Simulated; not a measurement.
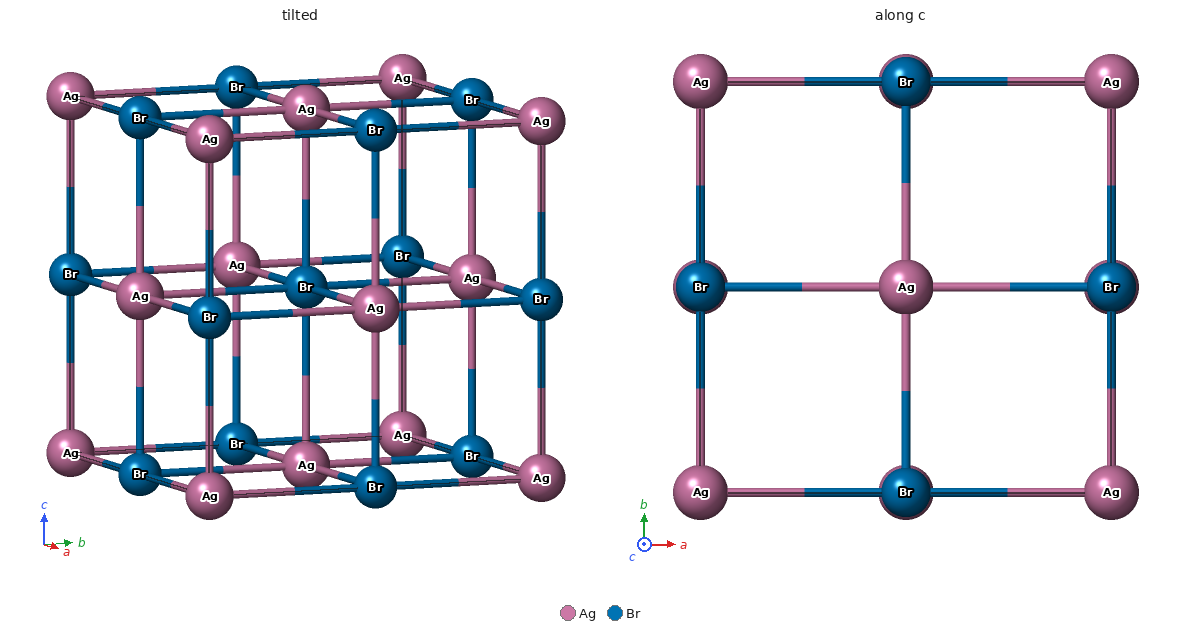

Drawn in the ball-and-stick manner and seen slightly off an axis and along the c axis. The conventional unit cell is drawn as a box.

Cell dimensions are a = 5.84 Å, b = 5.84 Å, c = 5.84 Å, α = 90.00°, β = 90.00°, γ = 90.00°.

Counted as bonded: Ag–Br up to 3.44 Å (cut-off distances).

> What composition does the cell have?

AgBr. The cell holds 4 Ag, 4 Br, counting shared atoms by their share.

> State the lattice type.

Face-centred cubic.

> Space group?

Fm-3m (No. 225), with Ag on 4a and Br on 4b.

> Name the structure type.

Rock salt (NaCl type).

> What is the coordination of Br?

Six Ag in an octahedral arrangement at about 2.9 Å.

> What kind of network do the bonds form?

The bonds build a three-dimensional framework.

It goes back to a measured structure from the Crystallography Open Database, with elements exchanged, so it need not be a known form of the compound. The final geometry of a relaxation with DFT PBE, scalar-relativistic, plane waves, PAW is shown.

Cost: the PBE cell relaxation behind this (2 atoms in its input) took 3.4 s (wall time) on one thread of Intel Xeon 6975P-C (Granite Rapids), with a peak memory of 0.36 GiB. The host was shared with other jobs. The program was a development build.
